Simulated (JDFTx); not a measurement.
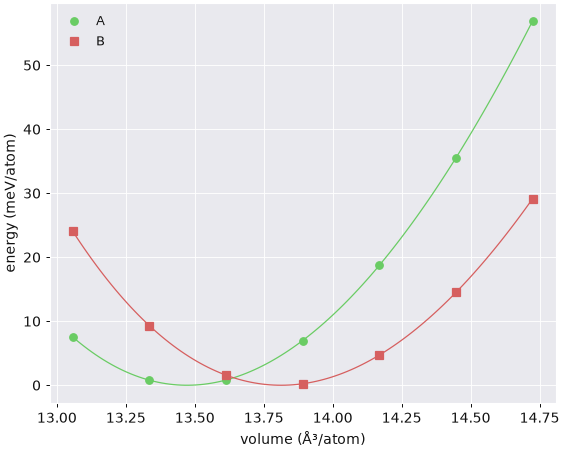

The figure compares two calculations of the energy against volume, each curve from its own zero. The first is for V, space group Im-3m (No. 229).

The cell holds 1 atom.

Method: plane-wave DFT, collinear spins; energies at scaled volumes of the given cell, shape and fractions fixed, counted from the fit's minimum, third-order Birch-Murnaghan fit (JDFTx 1.7.0 (patched build)). Level: RPBE, collinear spin.

- k mesh: 12×12×12
- occupations: Fermi–Dirac
- smearing width: 0.05 eV
- potentials: PseudoDojo SR PBE 0.5 standard
- wave cutoff: 1143 eV
- density cutoff: 4572 eV

In the second, the level changes from RPBE to PBE.

> Which of A and B is the second calculation, and what did the change do?

A. The equilibrium volume falls from 13.81 to 13.47 Å³/atom (−2.5 %) and the bulk modulus rises from 171 to 180 GPa (+5.3 %).

V0 and the bulk modulus come from third-order Birch–Murnaghan fits.
